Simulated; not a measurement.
Consider MgAl8P8 (slab).

Input

```
crystal:
  lattice:
    - [7.6846922874, 0.0, 0.0]
    - [-3.8423461437, 6.6551387411, 0.0]
    - [0.0, 0.0, 18.87228085]
  atoms:
    - { symbol: P, position: [0.0, 0.0, 0.2119510637] }
    - { symbol: P, position: [0.0, 0.5, 0.2119510637] }
    - { symbol: P, position: [0.5, 0.0, 0.2119510637] }
    - { symbol: P, position: [0.5, 0.5, 0.2119510637] }
    - { symbol: Al, position: [0.1666666667, 0.3333333333, 0.2535101963] }
    - { symbol: Al, position: [0.1666666667, 0.8333333333, 0.2535101963] }
    - { symbol: Al, position: [0.6666666667, 0.3333333333, 0.2535101963] }
    - { symbol: Al, position: [0.6666666667, 0.8333333333, 0.2535101963] }
    - { symbol: P, position: [0.1666666667, 0.3333333333, 0.390640692] }
    - { symbol: P, position: [0.1666666667, 0.8333333333, 0.390640692] }
    - { symbol: P, position: [0.6666666667, 0.3333333333, 0.390640692] }
    - { symbol: P, position: [0.6666666667, 0.8333333333, 0.390640692] }
    - { symbol: Al, position: [0.3333333333, 0.1666666667, 0.356582927] }
    - { symbol: Al, position: [0.3333333333, 0.6666666667, 0.356582927] }
    - { symbol: Al, position: [0.8333333333, 0.1666666667, 0.356582927] }
    - { symbol: Al, position: [0.8333333333, 0.6666666667, 0.356582927] }
    - { symbol: Mg, position: [0.4166666667, 0.5, 0.5016125497] }
basis:
  ecutwfc: 420
kpoints:
  mp_grid: { grid: [6, 6, 1] }
hamiltonian:
  xc: lda
  pseudopotentials: { kind: paw, paw: { folder: soft_1 } }
scf:
  occupations: { method: gaussian, width: 0.05 }
output:
  forces: true
  eigenvalues: true
  write_density: true
  write_potential: true
  elf: true
  volumetric_format: npy
relax:
  adjacent_minimum: "off"
  f_tol: 0.025
  max_steps: 16
  constraints:
    - { sites: [0, 1, 2, 3, 4, 5, 6, 7, 8, 9, 10, 11, 12, 13, 14, 15] }
    - { sites: [16], fix: xy }
efield:
  axis: 3
  dipole_correction: true
  ramp_width: 0.04
```

Launched as:

```sh
dft run input.yaml --threads 1 --pin off --max-ram 3072MiB --backend cpu --events-out ev --progress --plain --runs-dir out
```

The fields are those of the run's last geometry, not of the input's.

A point of a scan over the structure, not its minimum; not relaxed (largest force 0.7 eV/Å); PAW files of the earlier set (soft_1).

These are results of DFT LDA, scalar-relativistic, plane waves, PAW, not measurements.

Q: What will maps of the valence pseudo-density and electron localisation function show?

A: Al–P (2.59 Å): ρ at the midpoint is about 0.33 e/Å³; the ELF peaks at about 0.75 in the valence shell of P, 0.9 Å from its nucleus, and is about 0.70 at the midpoint.

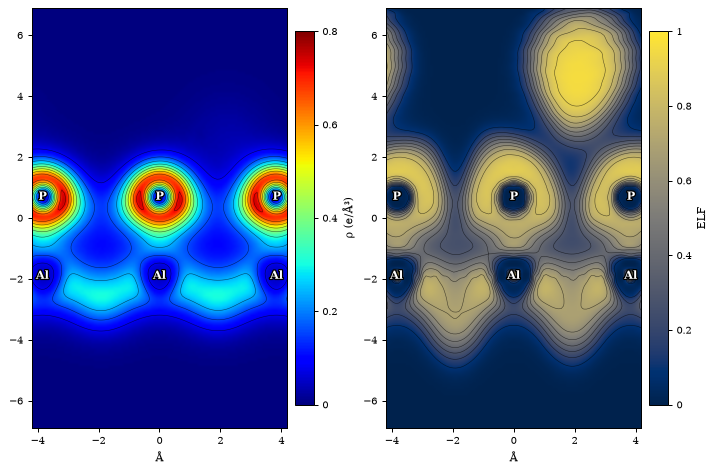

Computed valence pseudo-density and electron localisation function on the (100) plane of the calculation cell, a cut from vacuum to vacuum, in this order. 

The density is the valence pseudo-density of a PAW calculation; it isn't the true density close to the nuclei.

The LDA relaxation behind this (17 atoms in its input) took 1.9 min of wall time on one thread of AMD EPYC 9R45 (Zen 5), with a peak memory of 1.3 GiB. The host was shared, and the program was a development build.
